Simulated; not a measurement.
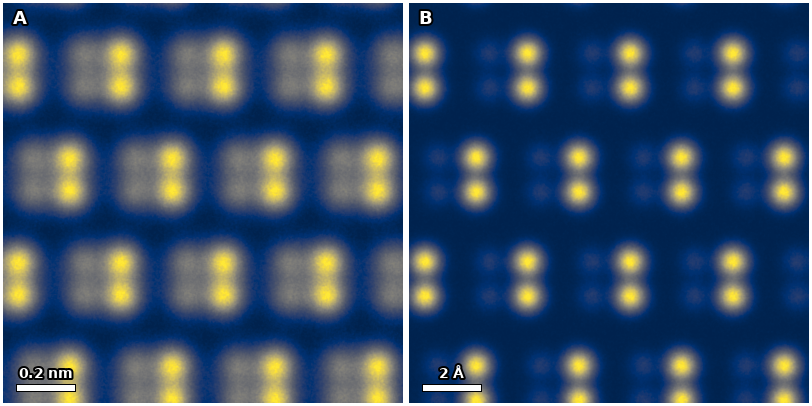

Two simulated images of the same area of InP (P6_3mc, No. 186) along [101], with a probe of 0.81 Å. One is incoherent Z contrast (Z^1.7 per atom), the other the projected potential of neutral atoms blurred by the probe (iDPC-like, thin sample). Brightness is counted from the darkest point of the image. Shot noise was added. Structure: the end point of a relaxation with DFT, PBE, plane waves, PAW.

Q: Which panel is which, and how can one tell?

B is the Z-contrast image and A the potential image. The columns of 1 P per repeat reach about 13 % of the brightest peak (1 In) in B but about 49 % in A, mainly since the potential grows much more slowly with atomic number.

The PBE relaxation behind this (4 atoms in its input) took 6.6 s of wall time on 2 threads of Arm Neoverse V2, with a peak memory of 0.35 GiB. The host was shared, so the time is rough. The program was a development build.
